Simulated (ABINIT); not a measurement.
## Run report: TiBr$_{2}$, optical-spectrum calculation (part 2 of 2)

TiBr$_{2}$ (3 atoms in the cell); Kohn-Sham DFT of a periodic cell, PBEsol, PseudoDojo NC SR PBEsol v0.4.1 standard, no spin polarisation (ABINIT 10.8.3); cutoff 1034.03 eV, 8×8×4 k-mesh, fermi-dirac of 0.05 eV. The structure derives from an entry of the Crystallography Open Database.

Geometry of the input (Å; fractional positions):
```
3.6290  0.0000  0.0000
-1.8145  3.1428  0.0000
0.0000  0.0000  6.4920
Br 0.6667  0.3333  0.7500
Br 0.3333  0.6667  0.2500
Ti 0.0000  0.0000  0.0000
```

Log, continued:
```
 ------------------------------------------------
 Atom  Sphere_radius  Integrated_density
    1        2.00000          4.21510466
    2        2.00000          4.21510466
    3        2.00000          9.51415322
================================================================================

 ----iterations are completed or convergence reached----

 Mean square residual over all n,k,spin=   16.986E-09; max=  55.016E-07
 reduced coordinates (array xred) for    3 atoms
       0.666666666667      0.333333333333      0.750000000000
       0.333333333333      0.666666666667      0.250000000000
       0.000000000000      0.000000000000      0.000000000000
 rms dE/dt=  3.7732E-02; max dE/dt=  8.0041E-02; dE/dt below (all hartree)
    1      -0.000000000000      0.000000000000     -0.080040951716
    2       0.000000000000     -0.000000000000      0.080040951716
    3       0.000000000000      0.000000000000      0.000000000000

 cartesian coordinates (angstrom) at end:
    1      1.81449999878659     1.04760206274247     4.86899999670852
    2      0.00000000001764     2.09520412548494     1.62299999890284
    3      0.00000000000000     0.00000000000000     0.00000000000000

 cartesian forces (hartree/bohr) at end:
    1      0.00000000000000     0.00000000000000     0.00652431416932
    2     -0.00000000000000    -0.00000000000000    -0.00652431416932
    3      0.00000000000000     0.00000000000000    -0.00000000000000
 frms,max,avg= 3.0755912E-03 6.5243142E-03   0.000E+00  0.000E+00  0.000E+00 h/b

 cartesian forces (eV/Angstrom) at end:
    1      0.00000000000000     0.00000000000000     0.33549372367928
    2     -0.00000000000000    -0.00000000000000    -0.33549372367928
    3      0.00000000000000     0.00000000000000    -0.00000000000000
 frms,max,avg= 1.5815326E-01 3.3549372E-01   0.000E+00  0.000E+00  0.000E+00 e/A
 length scales=  6.857816106300  6.857816106200 12.268102001100 bohr
              =  3.628999997556  3.628999997503  6.491999995611 angstroms
 Fermi (or HOMO) energy (hartree) =   0.21965   Average Vxc (hartree)=  -0.35524
 Eigenvalues (hartree) for nkpt=  30  k points:
 kpt#   1, nband= 17, wtk=  0.00781, kpt=  0.0000  0.0000  0.1250 (reduced coord)
  -1.89756   -1.02963   -1.02963   -1.02875   -0.42270   -0.40123   -0.04023    0.05941
   0.05941    0.07469    0.10177    0.10177    0.21282    0.21643    0.21643    0.26748
   0.26751
      occupation numbers for kpt#   1
   2.00000    2.00000    2.00000    2.00000    2.00000    2.00000    2.00000    2.00000
   2.00000    2.00000    2.00000    2.00000    1.95262    1.70445    1.70445    0.00000
   0.00000
 prteigrs : prtvol=0 or 1, do not print more k-points.

--- !EnergyTerms
iteration_state     : {dtset: 1, }
comment             : Components of total free energy in Hartree
kinetic             :  3.24564660063904E+01
hartree             :  2.68085099841764E+01
xc                  : -1.89517276050461E+01
Ewald energy        : -5.32156511074939E+01
psp_core            :  1.90800355131545E+00
local_psp           : -8.46160079325926E+01
non_local_psp       :  4.76262591331220E+00
internal            : -9.08477811899381E+01
'-kT*entropy'       : -1.07393467650309E-03
total_energy        : -9.08488551246146E+01
total_energy_eV     : -2.47212328680106E+03
band_energy         : -1.08140461241922E+01
...

 Cartesian components of stress tensor (hartree/bohr^3)
  sigma(1 1)=  1.76965926E-04  sigma(3 2)=  0.00000000E+00
  sigma(2 2)=  1.76965926E-04  sigma(3 1)=  0.00000000E+00
  sigma(3 3)=  6.89008888E-05  sigma(2 1)= -3.36377075E-14

-Cartesian components of stress tensor (GPa)         [Pressure= -4.1467E+00 GPa]
- sigma(1 1)=  5.20651730E+00  sigma(3 2)=  0.00000000E+00
- sigma(2 2)=  5.20651730E+00  sigma(3 1)=  0.00000000E+00
- sigma(3 3)=  2.02713414E+00  sigma(2 1)= -9.89655524E-10

================================================================================
== DATASET  2 ==================================================================

--- !DatasetInfo
iteration_state: {dtset: 2, }
dimensions: {natom: 3, nkpt: 30, mband: 29, nsppol: 1, nspinor: 1, nspden: 1, mpw: 5638, }
cutoff_energies: {ecut:  38.0, pawecutdg:  -1.0, }
electrons: {nelect:   2.60000000E+01, charge:   0.00000000E+00, occopt:   3.00000000E+00, tsmear:   1.83746611E-03, }
meta: {optdriver: 0, ionmov: 0, optcell: 0, iscf: -3, paral_kgb: 0, }
...

 mkfilename : getden/=0, take file _DEN from output of DATASET   1.

 Real(R)+Recip(G) space primitive vectors, cartesian coordinates (Bohr,Bohr^-1):
 R(1)=  6.8578161  0.0000000  0.0000000  G(1)=  0.1458190  0.0841886  0.0000000
 R(2)= -3.4289081  5.9390430  0.0000000  G(2)=  0.0000000  0.1683773  0.0000000
 R(3)=  0.0000000  0.0000000 12.2681020  G(3)=  0.0000000  0.0000000  0.0815122
 Unit cell volume ucvol=  4.9966586E+02 bohr^3
 Angles (23,13,12)=  9.00000000E+01  9.00000000E+01  1.20000000E+02 degrees

 getcut: wavevector=  0.0000  0.0000  0.0000  ngfft=  40  40  72
         ecut(hartree)=     38.000   => boxcut(ratio)=   2.10193
--------------------------------------------------------------------------------

================================================================================

--- !BeginCycle
iteration_state: {dtset: 2, }
solver: {iscf: -3, nstep: 120, nline: 4, wfoptalg: 0, }
tolerances: {tolwfr: 1.00E-12, }
...

     iter   Etot(hartree)      deltaE(h)  residm     vres2
 Non-SCF case, kpt    1 (  0.00000  0.00000  0.12500), residuals and eigenvalues=
  8.48E-13  3.34E-13  2.00E-13  8.38E-13  6.02E-13  3.95E-13  7.70E-13  6.08E-13
  3.31E-13  6.02E-13  1.55E-13  1.86E-13  3.62E-13  8.19E-13  7.45E-13  2.46E-13
  4.32E-13  9.83E-13  2.72E-13  3.60E-13  4.55E-13  4.32E-13  4.65E-13  3.56E-13
  3.41E-13  8.44E-13  5.50E-09  7.14E-06  4.13E-07
 -1.8976E+00 -1.0296E+00 -1.0296E+00 -1.0288E+00 -4.2270E-01 -4.0123E-01
 -4.0234E-02  5.9410E-02  5.9410E-02  7.4691E-02  1.0177E-01  1.0177E-01
  2.1282E-01  2.1643E-01  2.1643E-01  2.6748E-01  2.6748E-01  2.9731E-01
  3.4919E-01  4.9919E-01  4.9919E-01  5.1827E-01  5.4140E-01  5.8745E-01
  5.8745E-01  6.2308E-01  6.4913E-01  6.4914E-01  6.7219E-01
 prteigrs : prtvol=0 or 1, do not print more k-points.

--- !ResultsGS
iteration_state: {dtset: 2, }
comment   : Summary of ground state results
lattice_vectors:
- [  6.8578161,   0.0000000,   0.0000000, ]
- [ -3.4289081,   5.9390430,   0.0000000, ]
- [  0.0000000,   0.0000000,  12.2681020, ]
lattice_lengths: [   6.85782,    6.85782,   12.26810, ]
lattice_angles: [ 90.000,  90.000, 120.000, ] # degrees, (23, 13, 12)
lattice_volume:   4.9966586E+02
convergence: {deltae:  0.000E+00, res2:  0.000E+00, residm:  9.916E-13, diffor:  0.000E+00, }
etotal    :  -9.08488551E+01
entropy   :   0.00000000E+00
fermie    :   2.19649951E-01
cartesian_stress_tensor: null
pressure_GPa: null
xred      :
- [  6.6667E-01,   3.3333E-01,   7.5000E-01, Br]
- [  3.3333E-01,   6.6667E-01,   2.5000E-01, Br]
- [  0.0000E+00,   0.0000E+00,   0.0000E+00, Ti]
cartesian_forces: null
force_length_stats: {min: null, max: null, mean: null, }
...

 Integrated electronic density in atomic spheres:
 ------------------------------------------------
 Atom  Sphere_radius  Integrated_density
    1        2.00000          4.21510463
    2        2.00000          4.21510463
    3        2.00000          9.51415315
================================================================================

 ----iterations are completed or convergence reached----

 Mean square residual over all n,k,spin=   54.223E-14; max=  99.165E-14
 reduced coordinates (array xred) for    3 atoms
       0.666666666667      0.333333333333      0.750000000000
       0.333333333333      0.666666666667      0.250000000000
       0.000000000000      0.000000000000      0.000000000000

 cartesian coordinates (angstrom) at end:
    1      1.81449999878659     1.04760206274247     4.86899999670852
    2      0.00000000001764     2.09520412548494     1.62299999890284
    3      0.00000000000000     0.00000000000000     0.00000000000000
 length scales=  6.857816106300  6.857816106200 12.268102001100 bohr
              =  3.628999997556  3.628999997503  6.491999995611 angstroms
 Eigenvalues (hartree) for nkpt=  30  k points:
 kpt#   1, nband= 29, wtk=  0.00781, kpt=  0.0000  0.0000  0.1250 (reduced coord)
  -1.89756   -1.02963   -1.02963   -1.02875   -0.42270   -0.40123   -0.04023    0.05941
   0.05941    0.07469    0.10177    0.10177    0.21282    0.21643    0.21643    0.26748
   0.26748    0.29731    0.34919    0.49919    0.49919    0.51827    0.54140    0.58745
   0.58745    0.62308    0.64913    0.64914    0.67219
      occupation numbers for kpt#   1
   2.00000    2.00000    2.00000    2.00000    2.00000    2.00000    2.00000    2.00000
   2.00000    2.00000    2.00000    2.00000    1.95262    1.70445    1.70445    0.00000
   0.00000    0.00000    0.00000    0.00000    0.00000    0.00000    0.00000    0.00000
   0.00000    0.00000    0.00000    0.00000    0.00000
 prteigrs : prtvol=0 or 1, do not print more k-points.

--- !EnergyTerms
iteration_state     : {dtset: 2, }
comment             : Components of total free energy in Hartree
kinetic             :  3.24564645439105E+01
hartree             :  2.68085099841764E+01
xc                  : -1.89517276050461E+01
Ewald energy        : -5.32156511074939E+01
psp_core            :  1.90800355131545E+00
local_psp           : -8.46160079325926E+01
non_local_psp       :  4.76262632719001E+00
internal            : -9.08477822385402E+01
'-kT*entropy'       : -1.07393466959357E-03
total_energy        : -9.08488561732098E+01
...

--- !EnergyTermsDC
iteration_state     : {dtset: 2, }
comment             : '"Double-counting" decomposition of free energy'
band_energy         : -1.08140460858655E+01
Ewald energy        : -5.32156511074939E+01
psp_core            :  1.90800355131545E+00
xc_dc               : -2.87260875479079E+01
internal            : -9.08477811899518E+01
'-kT*entropy'       : -1.07393466959357E-03
total_energy_dc     : -9.08488551246214E+01
...

================================================================================
== DATASET  3 ==================================================================

--- !DatasetInfo
iteration_state: {dtset: 3, }
dimensions: {natom: 3, nkpt: 30, mband: 25, nsppol: 1, nspinor: 1, nspden: 1, mpw: 5638, }
cutoff_energies: {ecut:  38.0, pawecutdg:  -1.0, }
electrons: {nelect:   2.60000000E+01, charge:   0.00000000E+00, occopt:   3.00000000E+00, tsmear:   1.83746611E-03, }
meta: {optdriver: 8, wfk_task: 7, }
...

 mkfilename : getwfk/=0, take file _WFK from output of DATASET   2.

--------------------------------------------------------------------------------

 Computation of velocity matrix elements (DDK)

 Parameters extracted from the Abinit header:
    ecut:     38.0
    nkpt:    256
    mband:   29
    nsppol:  1
    nspinor: 1
    useylm:  0
    inclvkb: 2
    bmin: 1, bmax: 29
    Computing diagonal and off-diagonal matrix elements
    Between band index bmin: 1, bmax: 29

== END DATASET(S) ==============================================================
================================================================================

 -outvars: echo values of variables after computation  --------
            acell      6.8578161063E+00  6.8578161062E+00  1.2268102001E+01 Bohr
           etotal1    -9.0848855125E+01
           etotal2    -9.0848855125E+01
           etotal3     0.0000000000E+00
            fcart1     1.0470370086E-28  1.5112677469E-29  6.5243141693E-03
                      -1.3087962608E-28 -3.0225354938E-29 -6.5243141693E-03
                       2.6175925216E-29  1.5112677469E-29 -0.0000000000E+00
            fcart3     0.0000000000E+00  0.0000000000E+00  0.0000000000E+00
                       0.0000000000E+00  0.0000000000E+00  0.0000000000E+00
                       0.0000000000E+00  0.0000000000E+00  0.0000000000E+00
            rprim      1.0000000000E+00  0.0000000000E+00  0.0000000000E+00
                      -5.0000000000E-01  8.6602540380E-01  0.0000000000E+00
                       0.0000000000E+00  0.0000000000E+00  1.0000000000E+00
           strten1     1.7696592613E-04  1.7696592610E-04  6.8900888827E-05
                       0.0000000000E+00  0.0000000000E+00 -3.3637707540E-14
           strten3     0.0000000000E+00  0.0000000000E+00  0.0000000000E+00
                       0.0000000000E+00  0.0000000000E+00  0.0000000000E+00
           xangst      1.8144999988E+00  1.0476020627E+00  4.8689999967E+00
                       1.7639252995E-11  2.0952041255E+00  1.6229999989E+00
                       0.0000000000E+00  0.0000000000E+00  0.0000000000E+00
             xred      6.6666666667E-01  3.3333333333E-01  7.5000000000E-01
                       3.3333333333E-01  6.6666666667E-01  2.5000000000E-01
                       0.0000000000E+00  0.0000000000E+00  0.0000000000E+00
 Calculation completed.
```

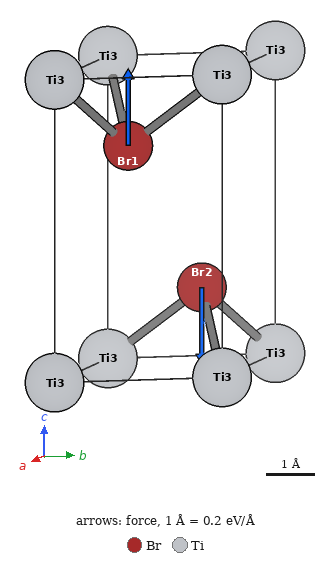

Fig. 1: Forces on the atoms as blue arrows (ball-and-stick view of the cell of the calculation, seen slightly off an axis; atoms are numbered from 1 in the order of the input). The largest act on Br1, Br2 (0.34 eV/Å). The geometry is not a stationary point of this energy.

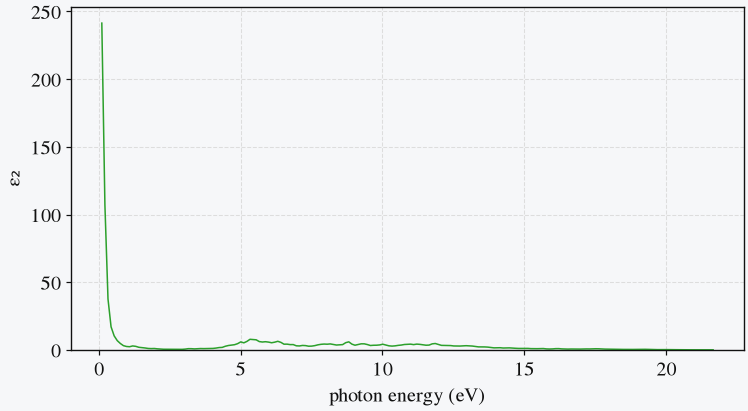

Fig. 2: Imaginary part of the dielectric function (first component that the program prints). The highest peak, 241.4, lies at 0.11 eV.

Key numbers:

| quantity | value |
| --- | --- |
| outcome | converged |
| space group (tolerance 0.01 Å) | P-3m1 (164) |
| electrons treated | 26 |
| free energy | −2472.1233 eV |
| Fermi energy of the self-consistent step | 5.977 eV |
| pressure | −4.15 GPa |
| largest force (length of the vector) | 0.335 eV/Å |
| hardware | 1 thread of Arm Neoverse V2, 24 GiB of memory available, shared host |
| wall time | 4.7 min |
| peak memory | 0.72 GiB |

Remarks:

Points of doubt noted for this run: no intraband term.
